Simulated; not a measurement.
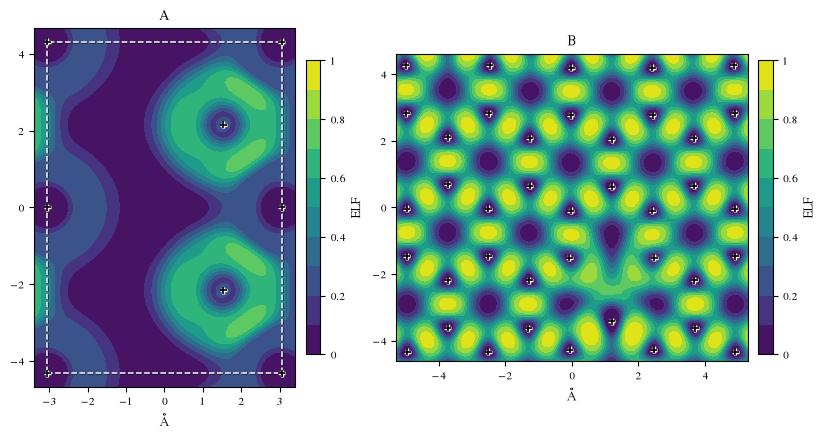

The ELF of 2 systems, each on a plane through atoms (crosses mark nuclei in the plane).

The calculation used DFT PBE+D3(BJ), scalar-relativistic, plane waves, PAW.

System 1: BC$_{30}$ (cell with a defect), the (111) plane of the calculation cell. Spin-polarised.

System 2: InAs, the (110) plane of the conventional cell. Space group F-43m.

```xyz
8
Lattice="6.1121 0.0000 0.0000 0.0000 0.0000 -6.1121 0.0000 6.1121 0.0000" Properties=species:S:1:pos:R:3 pbc="T T T"
In    3.0561    0.0000   -3.0561
In    0.0000    3.0561   -3.0561
In    0.0000    0.0000    0.0000
In    3.0561    3.0561    0.0000
As    4.5841    1.5280   -4.5841
As    1.5280    4.5841   -4.5841
As    1.5280    1.5280   -1.5280
As    4.5841    4.5841   -1.5280
```

**Which map belongs to which system?**

Panel A is system 2, InAs: the plane holds In and As. In–As (2.65 Å): the ELF peaks at about 0.75 between the atoms. Panel B is system 1, BC$_{30}$: the plane holds B and C. C–C (1.39 Å): the ELF peaks at about 0.95 between the atoms: localised, covalent bonding.

Wall-clock times: PBE+D3(BJ) cell relaxation (2 atoms), 4.5 s on 8 threads of Intel Xeon 6975P-C (Granite Rapids); PBE+D3(BJ) relaxation (31 atoms), 2 min on 4 threads of Arm Neoverse V2. Each time covers all that its run computed. The hosts were shared, and the program was a development build.
